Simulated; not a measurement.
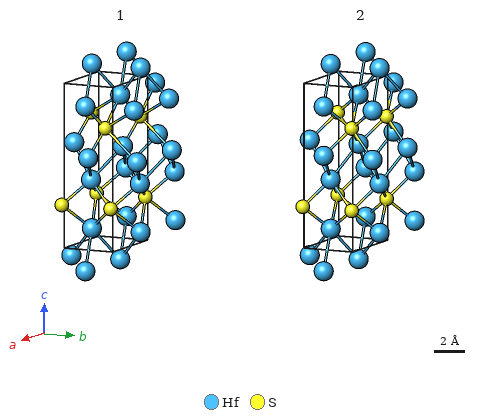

Two geometries of solid Hf2S (set up in P1), drawn at one scale. One is the start of a relaxation, the other its converged end. A ball-and-stick model of the cell of the calculation, reduced to other axes, seen from a free direction. Lengths and directions refer to the drawn axes.

The calculation used DFT r2SCAN, scalar-relativistic, plane waves, PAW. Set-up: plane-wave cutoff 500 eV; k-point mesh 6 × 6 × 2; occupations gaussian; smearing width 0.1 eV; no spin polarisation; cell and atoms relaxed; force threshold 0.005 eV/Å; at most 100 steps.

Which of the two is the end point?

Answer. Structure 2 is the relaxed one. Case: cure: more steps. Over 5 accepted moves (6 points after the start) the energy falls by 2.214 eV per cell of the calculation. Largest force component: 4.2 eV/Å at the start, 0.00057 eV/Å at the end. The pressure goes from 8.26 to 0.00 GPa. At 1 point the geometry stayed and the basis and grid were re-selected for the new cell (energy shift of 0.1 meV per cell of the calculation at most each time). The largest move relative to the cell is that of an S atom, 0.44 Å along +b. By element the largest moves are S 0.44 Å, Hf 0.36 Å. The drawn cell changes as follows: a = b 3.374 → 3.383 Å (+0.3 %), c 11.717 → 11.727 Å (+0.1 %); the volume changes by +0.6 %. Among the contacts that change: Hf–S 3.249 → 2.625 Å, Hf–S 3.009 → 2.625 Å, Hf–S 2.251 → 2.625 Å, Hf–S 2.308 → 2.625 Å. Among the angles between lasting bonds that change: Hf–S–Hf 159.5° → 136.3°, Hf–S–Hf 158.9° → 136.3°, Hf–S–Hf 113.8° → 136.3°. The space group (tolerance 0.01 Å) goes from P1 (No. 1) to P6_3/mmc (No. 194). The run took 4.5 min on 1 thread of Intel(R) Xeon(R) 6975P-C (Granite Rapids), with other jobs on the host, peak memory 0.76 GiB.
